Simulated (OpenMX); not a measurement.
**BaTiO3: 6 runs along one coordinate**

System: BaTiO3 (P4mm, 5 atoms in the cell).
Method: Kohn-Sham DFT of a periodic cell, LDA, OpenMX 2013 LDA set, no spin polarisation (OpenMX 3.8.5).

The 6 runs differ only in the geometry, by an even scaling of the cell at fixed fractional positions. The structure derives from an entry of the Crystallography Open Database.

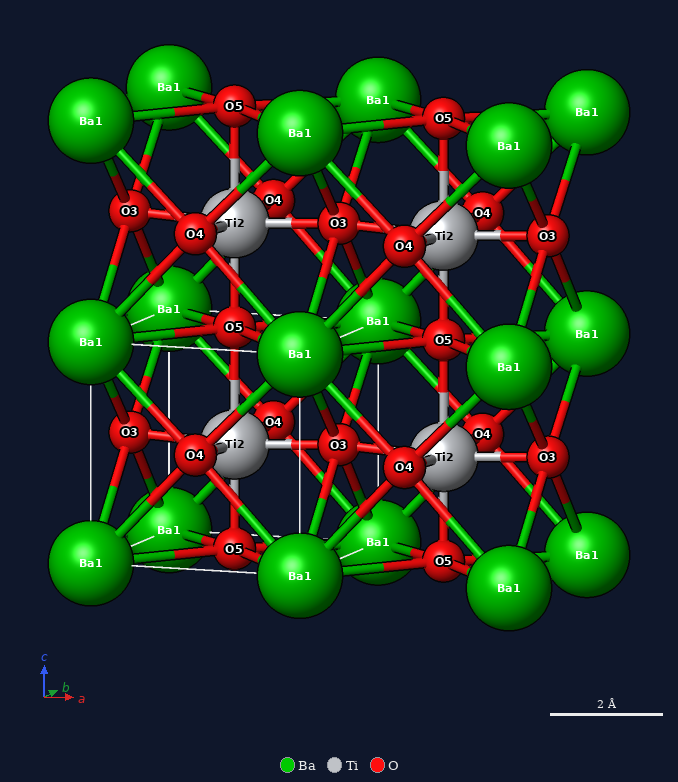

Figure 1. The structure of run 4 (ball-and-stick view of the cell of the calculation, repeated 2 × 1 × 2, seen slightly off an axis; atoms are numbered from 1 in the order of the input). An atom can appear more than once, as a periodic image.

**Input of run 4**
```
System.CurrrentDirectory             ./
System.Name                          BaTiO3
DATA.PATH                            ./DFT_DATA13
level.of.stdout                      1
level.of.fileout                     1
Species.Number                       3
<Definition.of.Atomic.Species
  Ba  Ba10.0-s3p2d2          Ba_CA13
  Ti  Ti7.0-s3p2d2           Ti_CA13
  O   O6.0-s2p2d1            O_CA13
Definition.of.Atomic.Species>

Atoms.Number                         5
Atoms.SpeciesAndCoordinates.Unit     FRAC
<Atoms.SpeciesAndCoordinates
    1  Ba    0.0000000000    0.0000000000    0.0000000000   5.000  5.000
    2  Ti    0.5000000000    0.5000000000    0.4900000000   6.000  6.000
    3  O     0.0000000000    0.5000000000    0.5170000000   3.000  3.000
    4  O     0.5000000000    0.0000000000    0.5170000000   3.000  3.000
    5  O     0.5000000000    0.5000000000    0.0190000000   3.000  3.000
Atoms.SpeciesAndCoordinates>

Atoms.UnitVectors.Unit               Ang
<Atoms.UnitVectors
     3.9998000000    0.0000000000    0.0000000000
     0.0000000000    3.9998000000    0.0000000000
     0.0000000000    0.0000000000    4.0180000000
Atoms.UnitVectors>

scf.XcType                           LDA
scf.SpinPolarization                 off
scf.ElectronicTemperature            580.226
scf.energycutoff                     400.0
scf.maxIter                          100
scf.EigenvalueSolver                 band
scf.Kgrid                            7 7 7
scf.Mixing.Type                      rmm-diisk
scf.Init.Mixing.Weight               0.05
scf.Min.Mixing.Weight                0.001
scf.Max.Mixing.Weight                0.3
scf.Mixing.History                   25
scf.Mixing.StartPulay                8
scf.criterion                        1.0e-8
scf.stress.tensor                    on
MD.Type                              nomd
Band.dispersion                      on
Band.Nkpath                          9
<Band.kpath
    6   0.000000  0.000000  0.000000    0.000000  0.500000  0.000000  G X
    6   0.000000  0.500000  0.000000    0.500000  0.500000  0.000000  X M
    9   0.500000  0.500000  0.000000    0.000000  0.000000  0.000000  M G
    6   0.000000  0.000000  0.000000    0.000000  0.000000  0.500000  G Z
    6   0.000000  0.000000  0.500000    0.000000  0.500000  0.500000  Z R
    6   0.000000  0.500000  0.500000    0.500000  0.500000  0.500000  R A
    9   0.500000  0.500000  0.500000    0.000000  0.000000  0.500000  A Z
    6   0.000000  0.500000  0.000000    0.000000  0.500000  0.500000  X R
    6   0.500000  0.500000  0.000000    0.500000  0.500000  0.500000  M A
Band.kpath>
```

Command:
```bash
openmx BaTiO3.dat -nt 1 > BaTiO3.std
```

Run 2 has the same physical settings and fractional positions; its lattice vectors (Å) are:
```
   3.945742    0.000000    0.000000
   0.000000    3.945742    0.000000
   0.000000    0.000000    3.963696
```

**Results, with one run withheld**

```csv
run,volume per atom (Å³),"free energy per atom, from the lowest run given (meV)",gap on the mesh (eV)
1,12.085,2.88,1.55
2,12.342,?,?
3,12.599,0.00,1.47
4,12.856,7.80,1.43
5,13.113,20.81,1.39
6,13.371,38.44,1.35
```

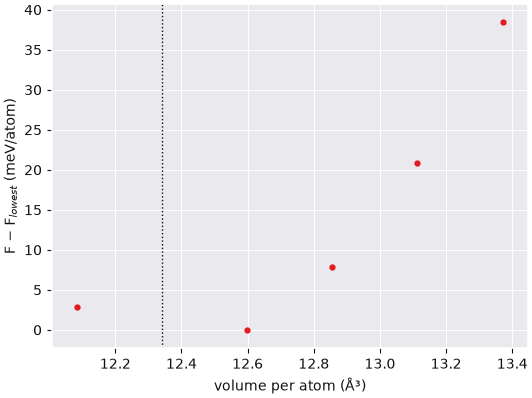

Figure 2. Free energy per atom of the runs given; the dotted line marks run 2.

Fit the runs given and predict run 2.

A cubic polynomial in V^(−2/3) (the Birch–Murnaghan form), fitted to the 5 runs given, misses them by at most 0.01 meV per atom. With x = V^(−2/3) − 0.18283 Å⁻², it reads F = 5.3402 − 3756 x + 4.7184e+05 x² + 1.5314e+06 x³ (meV per atom). At run 2 it gives −1.91 meV per atom, and the run itself gives −1.89. The fit has its minimum at 12.392 Å³ per atom, where V d²F/dV² gives 196 GPa. Cell shape and fractional positions are held, so this is the stiffness under even scaling; the relaxed bulk modulus wasn't computed. The gap on the mesh goes, without turning, from 1.55 eV in run 1 to 1.35 eV in run 6; run 2 has 1.51 eV. These are gaps of this functional on this mesh, which can miss the band edges; they aren't the measured gap.

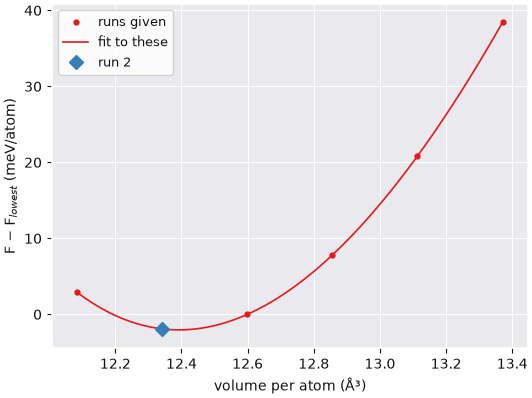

Figure 3. The fit and the withheld run.

**Some lines of the output (run 2)**
```
[...]
  Cell_Volume =    416.441713634535 (Bohr^3)
        Total energy (Hartree) at MD = 1
   kloop=0
   kloop=1
   kloop=171
```

Notes: With a small basis of atomic orbitals these values can differ much from converged plane-wave results.

Wall times with 5 atoms in the input: LDA single point (5 runs), 10 to 13 min each; LDA band structure, 13 min. They ran on one thread of Intel Xeon Platinum 8375C (Ice Lake). The times give a sense of scale, and aren't a controlled comparison. The hosts were shared with other jobs.
